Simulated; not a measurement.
Given this structure:

```
Al Ga N
1.0
     2.98802    0.00000    0.00000
    -1.49401    2.58770    0.00000
     0.00000    0.00000    5.35174
Al Ga N
1 1 2
Cartesian
  0.0000 0.0000 5.3478
  1.4940 0.8626 2.6607
  1.4940 0.8626 0.5983
  0.0000 0.0000 3.3617
```

Describe what this structure looks like.

The material is AlGaN₂. It belongs to space group P3m1 (No. 156) and has a primitive hexagonal lattice. With Z = 1, the cell contains 1 Al, 1 Ga, 2 N. Around each Al lie four N in a distorted tetrahedral arrangement at 1.83 to 1.99 Å. Ga is surrounded by four N in a distorted tetrahedral arrangement at 1.86 to 2.06 Å. N takes two kinds of site: 1c with three Al and one Ga in a distorted tetrahedral arrangement (1.83 Å to Al, 2.06 Å to Ga); 1a with three Ga and one Al in a distorted tetrahedral arrangement (1.86 Å to Ga, 1.99 Å to Al). The bonds build a three-dimensional framework.

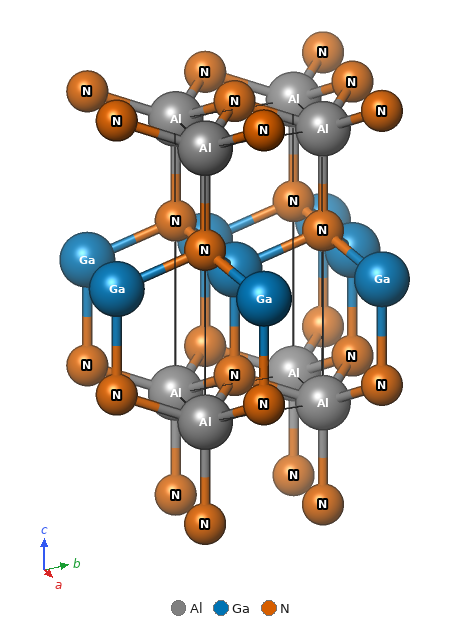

We look at a ball-and-stick model of the crystal slightly off an axis. Atoms at the boundary of the conventional unit cell (the box) are drawn once for each face, edge or corner they touch. The first bonded neighbours in the surrounding cells are also shown. Colours: aluminium grey, gallium blue, nitrogen orange.

It goes back to a structure listed in the Materials Project. The cell was then strained or its atoms displaced on purpose. It was run through an electronic-structure code as a DFT input.

At this level of theory the run's own cell isn't at rest (compressed, at 15 GPa and force components up to 1.0 eV/Å), so its distances can differ from those at equilibrium, the more so the softer the solid.

Run time: the r2SCAN single point behind this (4 atoms in its input) needed 28 s on one thread of Intel Xeon at 2.5 GHz (Skylake/Cascade Lake), with a peak memory of 0.52 GiB. Command: `dft run input.yaml --threads 1 --pin off --max-ram 2560MiB --backend cpu --events-out ev --progress --plain --runs-dir out`. The host was shared with other jobs. The program was a development build.
